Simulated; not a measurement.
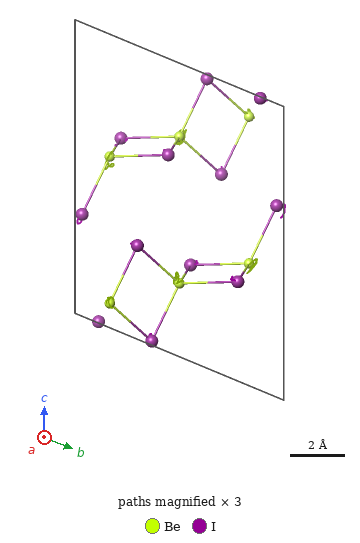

First-principles dynamics of an 18-atom cell of BeI2 (set up in Ibam), 180 fs long. Lines trace each atom's path, in the colour of its element; spheres stand at the starting positions. The excursions are magnified 3 times. Seen along the a axis in the simulation cell.

All numbers below come from DFT PBE+D3(BJ), scalar-relativistic, plane waves, PAW. Settings: plane-wave cutoff 420 eV; k-point mesh 2 × 1 × 1; Fermi-Dirac smearing 0.02 eV; constant energy (NVE); velocities drawn for 200 K; time step 6 fs.

Input
```yaml
crystal:
  lattice:
    - [3.0125, 5.658, 3.0175]
    - [6.025, 0.0, -6.035]
    - [-9.0375, 5.658, -3.0175]
  atoms:
    - { symbol: Be, position: [0.4166666667, 0.1666666667, 0.5833333333] }
    - { symbol: Be, position: [0.0833333333, 0.8333333333, 0.9166666667] }
    - { symbol: Be, position: [0.75, 0.5, 0.25] }
    - { symbol: Be, position: [0.5833333333, 0.8333333333, 0.4166666667] }
    - { symbol: Be, position: [0.25, 0.5, 0.75] }
    - { symbol: Be, position: [0.9166666667, 0.1666666667, 0.0833333333] }
    - { symbol: I, position: [0.5645833333, 0.4464733333, 0.6716366667] }
    - { symbol: I, position: [0.23125, 0.11314, 0.00497] }
    - { symbol: I, position: [0.8979166667, 0.7798066667, 0.3383033333] }
    - { symbol: I, position: [0.1020833333, 0.2201933333, 0.6616966667] }
    - { symbol: I, position: [0.76875, 0.88686, 0.99503] }
    - { symbol: I, position: [0.4354166667, 0.5535266667, 0.3283633333] }
    - { symbol: I, position: [0.41629, 0.0344, 0.34749] }
    - { symbol: I, position: [0.0829566667, 0.7010666667, 0.6808233333] }
    - { symbol: I, position: [0.7496233333, 0.3677333333, 0.0141566667] }
    - { symbol: I, position: [0.2503766667, 0.6322666667, 0.9858433333] }
    - { symbol: I, position: [0.9170433333, 0.2989333333, 0.3191766667] }
    - { symbol: I, position: [0.58371, 0.9656, 0.65251] }
basis:
  ecutwfc: 420
kpoints:
  mp_grid: { grid: [2, 1, 1], shift: [0.5, 0.0, 0.0] }
hamiltonian:
  xc: pbe
  dispersion: d3bj
scf:
  occupations: { method: fermi_dirac, width: 0.02 }
  lower_state_search: "off"
  convergence: { dr2_threshold: 1.0e-07 }
output:
  forces: true
  stress: true
md:
  timestep: 6.0
  n_steps: 30
  ensemble: nve
  temperature: 200.0
  initial_velocities: maxwell_boltzmann
  seed: 88744
```

Command:
```bash
dft run input.yaml --threads 4 --pin off --max-ram 5120MiB --backend cpu --events-out ev --progress --plain --runs-dir out
```

Describe the motion.

Answer. In the second half of the run the atoms are, in the root-mean-square, this far from where they began (common drift taken out): I 0.11 Å, Be 0.11 Å. The run lasts only 180 fs, too short to tell vibration from diffusion. The total energy stays between 0 and 0.71 meV per atom of its start. A straight-line fit has a slope that amounts to +0.011 meV per atom over 180 fs (under 0.1 % of the mean kinetic energy), and the ripple about it is 5.1 % of the kinetic energy's fluctuation. That is tolerable for a short run, though not tight (an offset or drift over 2 % of the kinetic energy, or a ripple over 7 %). The time step of 6 fs is long for the fastest vibrations here (lightest element beryllium).

Time and hardware: the PBE+D3(BJ) dynamics run behind this (18 atoms in its input) took 82 s of wall time on 4 threads of Arm Neoverse V1. The host was shared with other jobs. The program was a development build.
